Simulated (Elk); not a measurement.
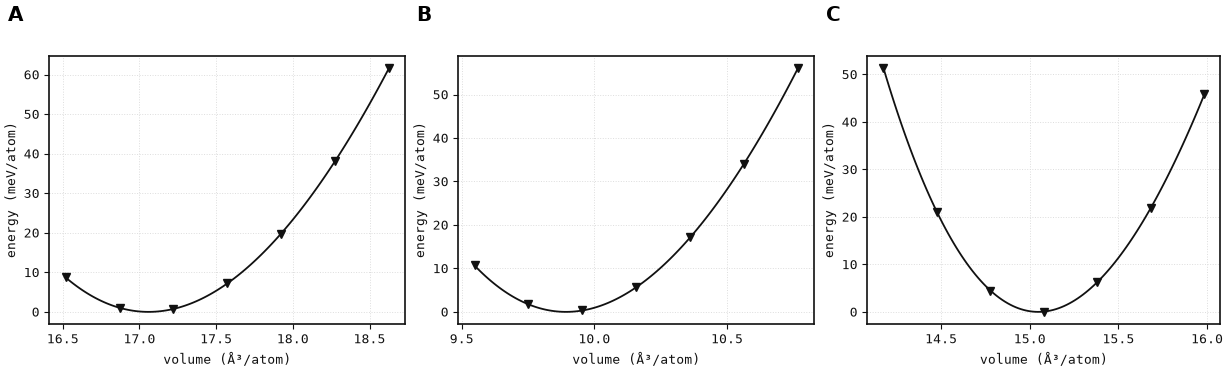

Each panel shows the energy against volume for one of these solids: Pt, Fm-3m (No. 225); TaTi, Cmmm (No. 65); TiC, Fm-3m (No. 225).

Calculation (Elk 11.2.3 (patched build)): all-electron LAPW DFT, no spin polarisation; energies at scaled volumes of the given cell, shape and fractions fixed, counted from the fit's minimum, third-order Birch-Murnaghan fit. Level: PBEsol.

Which panel belongs to which solid?

Answer. A is TaTi (energy from 0.73 meV/atom to 61.59 meV/atom, V0 17.06 Å³/atom, B0 156 GPa); B is TiC (energy from 0.32 meV/atom to 56.03 meV/atom, V0 9.893 Å³/atom, B0 268 GPa); C is Pt (energy from 0.08 meV/atom to 51.29 meV/atom, V0 15.05 Å³/atom, B0 286 GPa).

For Pt, limits of the calculation: spin-orbit coupling left out, heavy elements.

For TaTi, limits of the calculation: the atomic fractions, and in a volume scan the shape, are frozen while scaling, which makes layered, chain and framework solids too stiff.

Run times: 3 timed runs behind this (PBEsol single point) took 98 s to 54 min of wall time each, on 2 to 4 threads of various Arm Neoverse and Intel Xeon processors. Launch command of the longest: `OMP_NUM_THREADS=2 elk`. The hosts were shared with other jobs, which can slow a run.
